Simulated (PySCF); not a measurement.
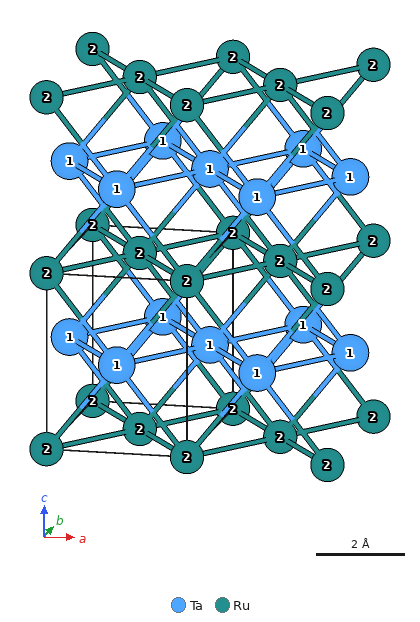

*The structure as given in the input (ball-and-stick view of the cell 2 times as large as that of the calculation, set on its symmetry axes, repeated 2 × 1 × 2, seen slightly off an axis; atoms are numbered from 1 in the order of the input).*

Near neighbours in the crystal (not all of them lie inside the picture): Ta has 4 Ru at 2.66 Å and 4 Ta at 2.87 Å; Ru has 4 Ru at 2.87 Å and 4 Ta at 2.66 Å.

# Density-of-states run, with input and output: TaRu (part 1 of 2)

The run: density-of-states run of TaRu (Cmmm, 2 atoms in the cell). Method and program: Kohn-Sham DFT of a periodic cell in Gaussian orbitals, PBE, DZVP-MOLOPT-SR/GTH-PBE, no spin polarisation (PySCF 2.14.0).

The structure derives from a Materials Project entry.

### The input
```python
import json
import numpy as np
from pyscf.pbc import gto, scf, dft, df

cell = gto.Cell()
cell.basis = {'Ru': 'DZVP-MOLOPT-SR-GTH-q16', 'Ta': 'DZVP-MOLOPT-SR-GTH-q13'}
cell.pseudo = {'Ru': 'GTH-PBE-q16', 'Ta': 'GTH-PBE-q13'}
cell.fromfile('POSCAR', format='poscar')
cell.ke_cutoff = 88  # hartree
cell.exp_to_discard = 0.02
cell.precision = 1e-08
cell.space_group_symmetry = True
cell.symmorphic = False
cell.max_memory = 5880  # MB
cell.verbose = 4
cell.build()

res = {}
kpts = cell.make_kpts([10, 10, 7], space_group_symmetry=True, time_reversal_symmetry=True)
cell.space_group_symmetry = False  # the mesh holds the operations; no search on the supercells of the integral code
mf = dft.KRKS(cell, kpts, xc='pbe')
mf = mf.multigrid_numint()
mf = mf.smearing(sigma=0.00183747, method='fermi')  # hartree
mf.conv_tol = 1e-07
mf.max_cycle = 60

mf.kernel()
res.update(converged=bool(mf.converged), e_tot=mf.e_tot, nelec=cell.nelectron, nao=cell.nao, mesh=list(map(int, cell.mesh)), a=cell.lattice_vectors().tolist(), coords=cell.atom_coords().tolist(),
           mo_energy=[np.real(x).tolist() for x in mf.mo_energy], mo_occ=[np.real(x).tolist() for x in mf.mo_occ])
res.update(e_free=mf.e_free, e_zero=mf.e_zero)
res.update(kpts=kpts.kpts_scaled_ibz.tolist(), weights=kpts.weights_ibz.tolist())
res['parts'] = {k: float(np.real(v)) for k, v in mf.scf_summary.items() if np.isscalar(v)}
json.dump(res, open('results.json', 'w'))
if not mf.converged:
    raise SystemExit('SCF not converged')

print('levels (eV)')
for i, kp in enumerate(res['kpts'][:40]):
    print('k %7.4f %7.4f %7.4f  ' % tuple(kp), ' '.join('%.3f' % (x * 27.211386) for x in res['mo_energy'][i][:20]))

mf = mf.to_khf()  # unfold to the whole mesh
kpts = mf.kpts
# Mulliken populations
dm, s = np.asarray(mf.make_rdm1()), np.asarray(mf.get_ovlp())
sites = cell.aoslice_by_atom()[:, 2:]
tot = np.einsum('kij,kji->i', dm, s).real / len(kpts)
res['mulliken'] = [cell.atom_charge(i) - tot[a0:a1].sum() for i, (a0, a1) in enumerate(sites)]
print('Mulliken charges', np.round(res['mulliken'], 5))

# density of states, Gaussians of 0.15 eV
e = np.asarray(mf.mo_energy).real.reshape(1, -1) * 27.211386
ef = mf.get_fermi()
ef = np.max(ef) * 27.211386
x = np.arange(-15, 10.01, 0.1) + round(ef, 1)
dos = np.exp(-((x[:, None, None] - e) / 0.15) ** 2 / 2).sum(-1).T / (0.15 * np.sqrt(2 * np.pi) * len(kpts)) * 2
res.update(dos_e=x.tolist(), dos=dos.tolist())
for a, b in zip(x[::5], dos.T[::5]):
    print('%8.2f' % a, ' '.join('%9.4f' % y for y in b))

# density on a uniform mesh
grids = dft.gen_grid.UniformGrids(cell)
grids.mesh = [17, 17, 23]
grids.build()
ni = dft.numint.KNumInt()
rho = [ni.get_rho(cell, x, grids, kpts) for x in [dm]]
np.save('rho.npy', np.reshape(rho, (-1, *grids.mesh)))
res['done'] = True
json.dump(res, open('results.json', 'w'))
```

### File POSCAR
```
TaRu
1.0
    1.6541220000     -2.3416130000      0.0000000000
    1.6541220000      2.3416130000      0.0000000000
    0.0000000000      0.0000000000      4.1624230000
Ta Ru
1 1
Direct
    0.5000000000      0.5000000000      0.5000000000
    0.0000000000      0.0000000000      0.0000000000
```

Machine: 4 threads of Arm Neoverse V1, 24 GiB of memory available, shared host.

Run as:
```bash
OMP_NUM_THREADS=4 python -u run.py > log
```

### The program's output
```
UserWarning: Electron number 29 and spin 0 are not consistent in cell

  warnings.warn('Electron number %d and spin %d are not consistent '
Discarded 0 diffused primitive functions, 0 contracted functions
time reversal: False
k-points in IBZ                         weights
  0:  0.000000,  0.000000,  0.000000    1/700
  1:  0.000000,  0.000000,  0.571429    2/700
  2:  0.000000,  0.000000,  0.714286    2/700
  3:  0.000000,  0.000000,  0.857143    2/700
  4:  0.500000, -0.000000,  0.000000    2/700
  5:  0.500000, -0.000000,  0.571429    4/700
  6:  0.500000, -0.000000,  0.714286    4/700
  7:  0.500000, -0.000000,  0.857143    4/700
  8:  0.500000,  0.500000,  0.000000    1/700
  9:  0.500000,  0.500000,  0.571429    2/700
 10:  0.500000,  0.500000,  0.714286    2/700
 11:  0.500000,  0.500000,  0.857143    2/700
 12:  0.600000, -0.000000,  0.000000    4/700
 13:  0.600000, -0.000000,  0.571429    8/700
 14:  0.600000, -0.000000,  0.714286    8/700
 15:  0.600000, -0.000000,  0.857143    8/700
 16:  0.600000,  0.400000,  0.000000    2/700
 17:  0.600000,  0.400000,  0.571429    4/700
 18:  0.600000,  0.400000,  0.714286    4/700
 19:  0.600000,  0.400000,  0.857143    4/700
 20:  0.600000,  0.500000,  0.000000    4/700
 21:  0.600000,  0.500000,  0.571429    8/700
 22:  0.600000,  0.500000,  0.714286    8/700
 23:  0.600000,  0.500000,  0.857143    8/700
 24:  0.600000,  0.600000,  0.000000    2/700
 25:  0.600000,  0.600000,  0.571429    4/700
 26:  0.600000,  0.600000,  0.714286    4/700
 27:  0.600000,  0.600000,  0.857143    4/700
 28:  0.700000, -0.000000,  0.000000    4/700
 29:  0.700000, -0.000000,  0.571429    8/700
 30:  0.700000, -0.000000,  0.714286    8/700
 31:  0.700000, -0.000000,  0.857143    8/700
 32:  0.700000,  0.300000,  0.000000    2/700
 33:  0.700000,  0.300000,  0.571429    4/700
 34:  0.700000,  0.300000,  0.714286    4/700
 35:  0.700000,  0.300000,  0.857143    4/700
 36:  0.700000,  0.400000,  0.000000    4/700
 37:  0.700000,  0.400000,  0.571429    8/700
 38:  0.700000,  0.400000,  0.714286    8/700
 39:  0.700000,  0.400000,  0.857143    8/700
 40:  0.700000,  0.500000,  0.000000    4/700
 41:  0.700000,  0.500000,  0.571429    8/700
 42:  0.700000,  0.500000,  0.714286    8/700
 43:  0.700000,  0.500000,  0.857143    8/700
 44:  0.700000,  0.600000,  0.000000    4/700
 45:  0.700000,  0.600000,  0.571429    8/700
 46:  0.700000,  0.600000,  0.714286    8/700
 47:  0.700000,  0.600000,  0.857143    8/700
 48:  0.700000,  0.700000,  0.000000    2/700
 49:  0.700000,  0.700000,  0.571429    4/700
 50:  0.700000,  0.700000,  0.714286    4/700
 51:  0.700000,  0.700000,  0.857143    4/700
 52:  0.800000, -0.000000,  0.000000    4/700
 53:  0.800000, -0.000000,  0.571429    8/700
 54:  0.800000, -0.000000,  0.714286    8/700
 55:  0.800000, -0.000000,  0.857143    8/700
 56:  0.800000,  0.200000,  0.000000    2/700
 57:  0.800000,  0.200000,  0.571429    4/700
 58:  0.800000,  0.200000,  0.714286    4/700
 59:  0.800000,  0.200000,  0.857143    4/700
 60:  0.800000,  0.300000,  0.000000    4/700
 61:  0.800000,  0.300000,  0.571429    8/700
 62:  0.800000,  0.300000,  0.714286    8/700
 63:  0.800000,  0.300000,  0.857143    8/700
 64:  0.800000,  0.400000,  0.000000    4/700
 65:  0.800000,  0.400000,  0.571429    8/700
 66:  0.800000,  0.400000,  0.714286    8/700
 67:  0.800000,  0.400000,  0.857143    8/700
 68:  0.800000,  0.500000,  0.000000    4/700
 69:  0.800000,  0.500000,  0.571429    8/700
 70:  0.800000,  0.500000,  0.714286    8/700
 71:  0.800000,  0.500000,  0.857143    8/700
 72:  0.800000,  0.600000,  0.000000    4/700
 73:  0.800000,  0.600000,  0.571429    8/700
 74:  0.800000,  0.600000,  0.714286    8/700
 75:  0.800000,  0.600000,  0.857143    8/700
 76:  0.800000,  0.700000,  0.000000    4/700
 77:  0.800000,  0.700000,  0.571429    8/700
 78:  0.800000,  0.700000,  0.714286    8/700
 79:  0.800000,  0.700000,  0.857143    8/700
 80:  0.800000,  0.800000,  0.000000    2/700
 81:  0.800000,  0.800000,  0.571429    4/700
 82:  0.800000,  0.800000,  0.714286    4/700
 83:  0.800000,  0.800000,  0.857143    4/700
 84:  0.900000, -0.000000,  0.000000    4/700
 85:  0.900000, -0.000000,  0.571429    8/700
 86:  0.900000, -0.000000,  0.714286    8/700
 87:  0.900000, -0.000000,  0.857143    8/700
 88:  0.900000,  0.100000,  0.000000    2/700
 89:  0.900000,  0.100000,  0.571429    4/700
 90:  0.900000,  0.100000,  0.714286    4/700
 91:  0.900000,  0.100000,  0.857143    4/700
 92:  0.900000,  0.200000,  0.000000    4/700
 93:  0.900000,  0.200000,  0.571429    8/700
 94:  0.900000,  0.200000,  0.714286    8/700
 95:  0.900000,  0.200000,  0.857143    8/700
 96:  0.900000,  0.300000,  0.000000    4/700
 97:  0.900000,  0.300000,  0.571429    8/700
 98:  0.900000,  0.300000,  0.714286    8/700
 99:  0.900000,  0.300000,  0.857143    8/700
100:  0.900000,  0.400000,  0.000000    4/700
101:  0.900000,  0.400000,  0.571429    8/700
102:  0.900000,  0.400000,  0.714286    8/700
103:  0.900000,  0.400000,  0.857143    8/700
104:  0.900000,  0.500000,  0.000000    4/700
105:  0.900000,  0.500000,  0.571429    8/700
106:  0.900000,  0.500000,  0.714286    8/700
107:  0.900000,  0.500000,  0.857143    8/700
108:  0.900000,  0.600000,  0.000000    4/700
109:  0.900000,  0.600000,  0.571429    8/700
110:  0.900000,  0.600000,  0.714286    8/700
111:  0.900000,  0.600000,  0.857143    8/700
112:  0.900000,  0.700000,  0.000000    4/700
113:  0.900000,  0.700000,  0.571429    8/700
114:  0.900000,  0.700000,  0.714286    8/700
115:  0.900000,  0.700000,  0.857143    8/700
116:  0.900000,  0.800000,  0.000000    4/700
117:  0.900000,  0.800000,  0.571429    8/700
118:  0.900000,  0.800000,  0.714286    8/700
119:  0.900000,  0.800000,  0.857143    8/700
120:  0.900000,  0.900000,  0.000000    2/700
121:  0.900000,  0.900000,  0.571429    4/700
122:  0.900000,  0.900000,  0.714286    4/700
123:  0.900000,  0.900000,  0.857143    4/700

******** <class 'pyscf.pbc.scf.smearing.SmearingKsymAdaptedKRKS'> ********
method = SmearingKsymAdaptedKRKS
initial guess = minao
damping factor = 0
level_shift factor = 0
DIIS = <class 'pyscf.scf.diis.CDIIS'>
diis_start_cycle = 1
diis_space = 8
diis_damp = 0
SCF conv_tol = 1e-07
SCF conv_tol_grad = None
SCF max_cycles = 60
direct_scf = True
direct_scf_tol = 1e-13

******** PBC SCF flags ********
N kpts (BZ) = 700
N kpts (IBZ) = 124
Exchange divergence treatment (exxdiv) = ewald
    madelung (= occupied orbital energy shift) = 0.05337578902880449
    Total energy shift due to Ewald probe charge = -1/2 * Nelec*madelung = -0.773948940918
DF object = <pyscf.pbc.df.fft.FFTDF object>
XC functionals = pbe
small_rho_cutoff = 0
Uniform grid, mesh = [25 25 35]
Set gradient conv threshold to 0.000316228
nelec by numeric integration = 29.000000000001823
init E= -152.976167012672
    sigma = 0.00183747  Optimized mu = 0.856041567968  entropy = 0.29381966826
nelec by numeric integration = 29.000000000001812
    Total E(T) = -150.951345787771  Free energy = -150.951885672597  E0 = -150.951615730184
cycle= 1 E= -150.951345787771  delta_E= 2.02  |g|= 31.6  |ddm|= 73.7
    sigma = 0.00183747  Optimized mu = 0.654238386618  entropy = 0.0574104458632
nelec by numeric integration = 29.000000000008416
    Total E(T) = -144.21258277888  Free energy = -144.212688268852  E0 = -144.212635523866
cycle= 2 E= -144.21258277888  delta_E= 6.74  |g|= 67.1  |ddm|=  225
    sigma = 0.00183747  Optimized mu = 0.76619581944  entropy = 0.344870912596
nelec by numeric integration = 28.999999999999105
    Total E(T) = -152.829482832307  Free energy = -152.830116522263  E0 = -152.829799677285
cycle= 3 E= -152.829482832307  delta_E= -8.62  |g|= 7.73  |ddm|=  220
    sigma = 0.00183747  Optimized mu = 0.763164387087  entropy = 0.34279068687
nelec by numeric integration = 28.999999999995303
    Total E(T) = -152.905192235046  Free energy = -152.90582210265  E0 = -152.905507168848
cycle= 4 E= -152.905192235046  delta_E= -0.0757  |g|= 5.23  |ddm|= 20.5
    sigma = 0.00183747  Optimized mu = 0.762923741392  entropy = 0.398117247193
nelec by numeric integration = 28.999999999996074
    Total E(T) = -152.957501236849  Free energy = -152.958232765347  E0 = -152.957867001098
cycle= 5 E= -152.957501236849  delta_E= -0.0523  |g|= 0.418  |ddm|= 10.5
    sigma = 0.00183747  Optimized mu = 0.760986869445  entropy = 0.375676955067
nelec by numeric integration = 28.999999999996398
    Total E(T) = -152.956503390742  Free energy = -152.957193685876  E0 = -152.956848538309
cycle= 6 E= -152.956503390742  delta_E= 0.000998  |g|= 0.883  |ddm|= 4.32
    sigma = 0.00183747  Optimized mu = 0.76066639438  entropy = 0.386655484046
nelec by numeric integration = 28.999999999996255
    Total E(T) = -152.95785119601  Free energy = -152.958561663863  E0 = -152.958206429937
cycle= 7 E= -152.95785119601  delta_E= -0.00135  |g|= 0.332  |ddm|= 1.89
    sigma = 0.00183747  Optimized mu = 0.760714270431  entropy = 0.387045636128
nelec by numeric integration = 28.99999999999636
    Total E(T) = -152.958023661  Free energy = -152.958734845745  E0 = -152.958379253373
cycle= 8 E= -152.958023661  delta_E= -0.000172  |g|= 0.146  |ddm|= 0.414
    sigma = 0.00183747  Optimized mu = 0.760557993325  entropy = 0.38857438687
nelec by numeric integration = 28.999999999996344
    Total E(T) = -152.958064514252  Free energy = -152.958778508031  E0 = -152.958421511141
cycle= 9 E= -152.958064514252  delta_E= -4.09e-05  |g|= 0.00278  |ddm|= 0.337
    sigma = 0.00183747  Optimized mu = 0.760551876515  entropy = 0.388608490432
nelec by numeric integration = 28.999999999996366
    Total E(T) = -152.958064478796  Free energy = -152.958778535239  E0 = -152.958421507018
cycle= 10 E= -152.958064478796  delta_E= 3.55e-08  |g|= 0.00021  |ddm|= 0.0165
    sigma = 0.00183747  Optimized mu = 0.760552021783  entropy = 0.388612239486
```

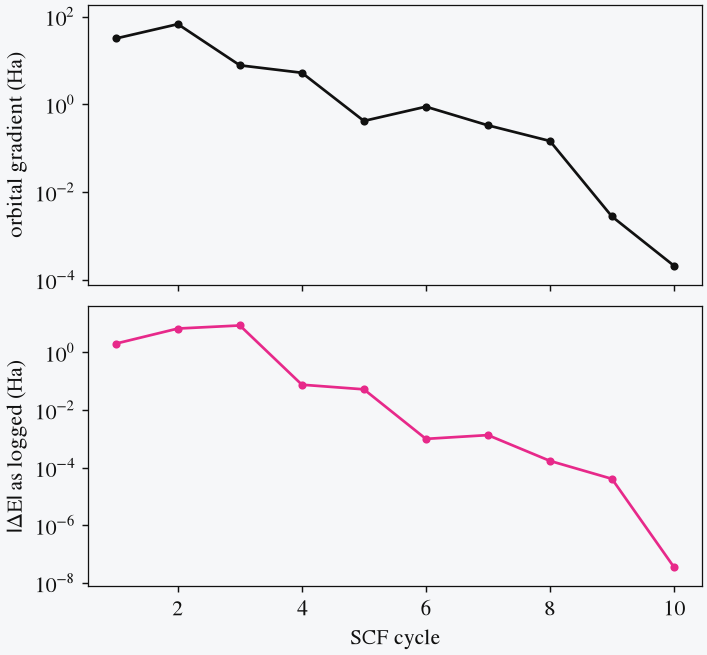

*Convergence of the self-consistent field: orbital gradient and size of the energy change against the SCF cycle.*

The residual falls unevenly and jumps up by a factor of two or more 2 times on the way down.
